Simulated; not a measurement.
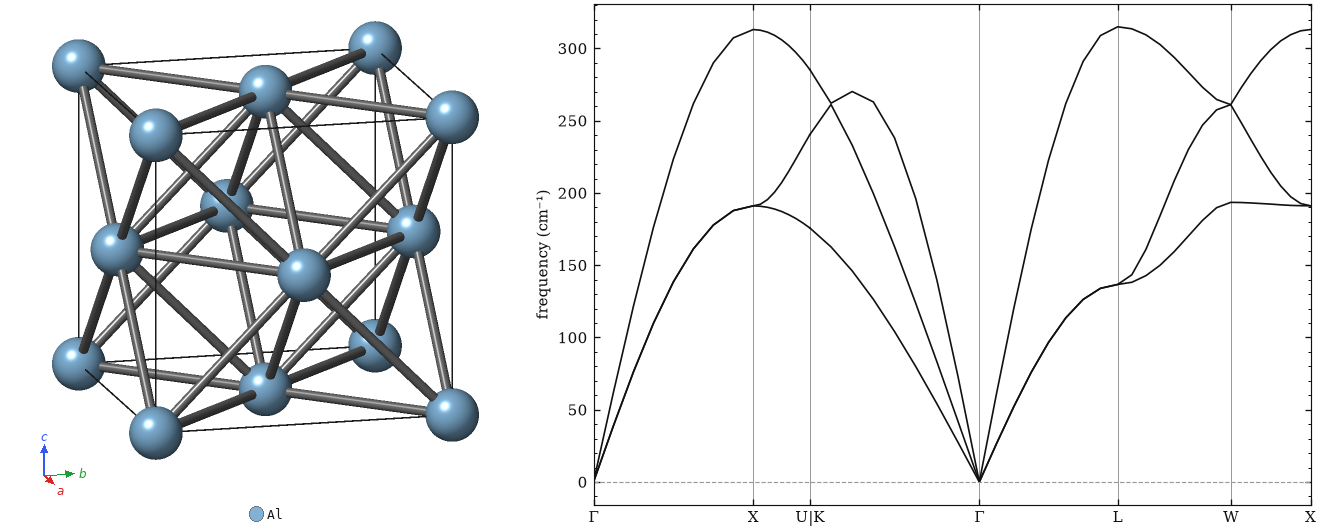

The picture above shows the phonon dispersion along Γ–X–U|K–Γ–L–W–X for Al, space group Fm-3m (No. 225). Imaginary frequencies are drawn as negative. The conventional cell is drawn beside the plot.

The given structure:
```cif
data_structure
_symmetry_space_group_name_H-M 'P 1'
_symmetry_Int_Tables_number 1
_cell_length_a 2.8589
_cell_length_b 2.8589
_cell_length_c 2.8589
_cell_angle_alpha 60.000
_cell_angle_beta 60.000
_cell_angle_gamma 60.000
_cell_volume 16.52
loop_
_atom_site_label
_atom_site_type_symbol
_atom_site_fract_x
_atom_site_fract_y
_atom_site_fract_z
_atom_site_occupancy
Al1 Al 0.00000 0.00000 0.00000 1
```

Computed with an electronic-structure code: harmonic phonon frequencies at points of high symmetry, interpolated from the force constants of a q mesh with the long-range term in polar insulators, imaginary frequencies are negative; plane waves with PAW datasets, Γ-centred k mesh. Level: PBEsol, no spin polarisation.

```json
{"setting": "wave cutoff", "value": "420 eV"}
{"setting": "k mesh", "value": "20×20×20"}
{"setting": "occupations", "value": "Fermi–Dirac"}
{"setting": "smearing width", "value": "0.15 eV"}
{"setting": "volume relative to the relaxed cell", "value": "1.02"}
{"setting": "phonon method", "value": "linear response"}
{"setting": "q mesh", "value": "2×2×2"}
```

This calculation gives: highest frequency on the path 315.0 cm⁻¹ and lowest frequency at U 175.8 cm⁻¹.

Now the cell is compressed by 2.0 % in volume, to 16.20 Å³/atom. Predict the effect.

The highest frequency on the path rises from 315.0 to 327.3 cm⁻¹ (+3.9 %) and the lowest frequency at U rises from 175.8 to 184.2 cm⁻¹ (+4.8 %). The shift of the highest frequency on the path amounts to a Grüneisen parameter of 1.93.

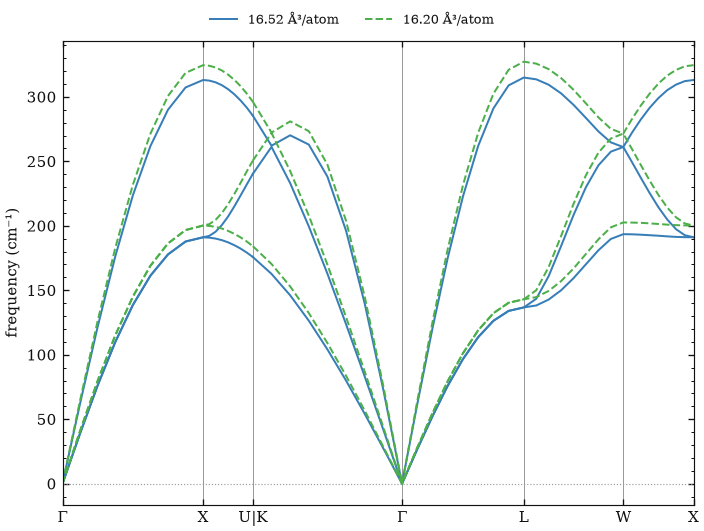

The two results together.

For both, limits of the calculation: levels loosely converged; metal sensitive to the k mesh.

Run times: two timed runs behind this (PBEsol phonon) took 38 s of wall time each, on one thread of Intel Xeon Platinum 8175M (Skylake/Cascade Lake). Launch command: `dft run input.yaml --threads 1 --pin off --max-ram 3072MiB --backend cpu --events-out ev --progress --plain --runs-dir out`. The hosts were shared, so the times are rough. The program was a development build.
